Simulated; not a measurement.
System: a (110) slab cut from GaAs (F-43m), of composition Ga₈As₈CS₂ (not the bulk's), ended by GaAs planes, 19 atoms in the cell. Starting structure of the relaxation:

```yaml
crystal:
  lattice:
    - [8.02671, 0.00000, 0.00000]
    - [0.00000, 5.67574, 0.00000]
    - [0.00000, 0.00000, 24.56753]
  atoms:
    - { symbol: Ga, position: [0.25000, 0.50000, 0.32563] }
    - { symbol: Ga, position: [0.75000, 0.50000, 0.32563] }
    - { symbol: As, position: [0.50000, 0.25000, 0.32563] }
    - { symbol: As, position: [0.00000, 0.25000, 0.32563] }
    - { symbol: Ga, position: [0.50000, 0.00000, 0.40731] }
    - { symbol: Ga, position: [0.00000, 0.00000, 0.40731] }
    - { symbol: As, position: [0.75000, 0.75000, 0.40731] }
    - { symbol: As, position: [0.25000, 0.75000, 0.40731] }
    - { symbol: Ga, position: [0.75000, 0.50485, 0.49409] }
    - { symbol: Ga, position: [0.25000, 0.50485, 0.49409] }
    - { symbol: As, position: [0.00000, 0.25545, 0.48963] }
    - { symbol: As, position: [0.50000, 0.25545, 0.48963] }
    - { symbol: Ga, position: [0.00000, 0.93837, 0.55558] }
    - { symbol: Ga, position: [0.50000, 0.93837, 0.55558] }
    - { symbol: As, position: [0.25000, 0.72216, 0.58180] }
    - { symbol: As, position: [0.75000, 0.72216, 0.58180] }
    - { symbol: S, position: [0.93779, 0.06592, 0.71562] }
    - { symbol: C, position: [0.09389, 0.89405, 0.70448] }
    - { symbol: S, position: [0.25000, 0.72216, 0.69333] }
```

Level of theory: DFT PBE+D3(BJ), scalar-relativistic, plane waves, PAW, no spin polarisation, 2×3×1 k mesh, 420 eV cutoff, Gaussian smearing of 0.05 eV.

What does the potential across the slab give for the band edges against vacuum?

From the vacuum level at the right face the ionisation potential is 4.33 eV and the electron affinity 3.73 eV; at the left face they are 4.78 and 4.18 eV. The slab's gap, their difference before rounding, is 0.60 eV. The vacuum level is 0.45 eV higher at the left than at the right, so the slab carries a dipole along its normal; the ramp in the vacuum, at or near the edge of the plot, is the dipole correction that keeps each side flat. Atoms held fixed in the relaxation can make the faces differ, or add to their difference. The outermost atoms are 8.3 Å apart, which leaves 16.2 Å of vacuum in a cell 24.6 Å high.

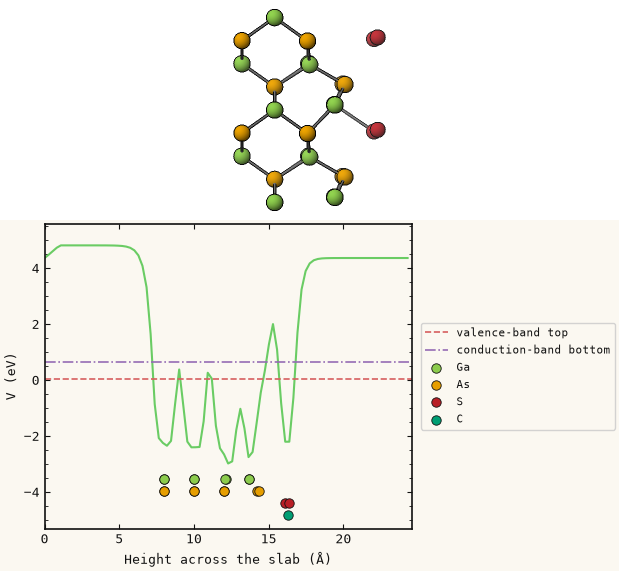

Plane-averaged electrostatic potential energy of an electron across the slab; circles at the bottom mark the heights of the atoms (positions after relaxation). The structure is drawn too.

Timing: a run of the PBE+D3(BJ) relaxation behind this (19 atoms in its input) took 18 min on 4 threads of Arm Neoverse V2, with a peak memory of 2.6 GiB. Command: `dft run input.yaml --threads 4 --pin off --max-ram 10240MiB --backend cpu --events-out ev --progress --plain --runs-dir out`. The host was shared, and the program was a development build.
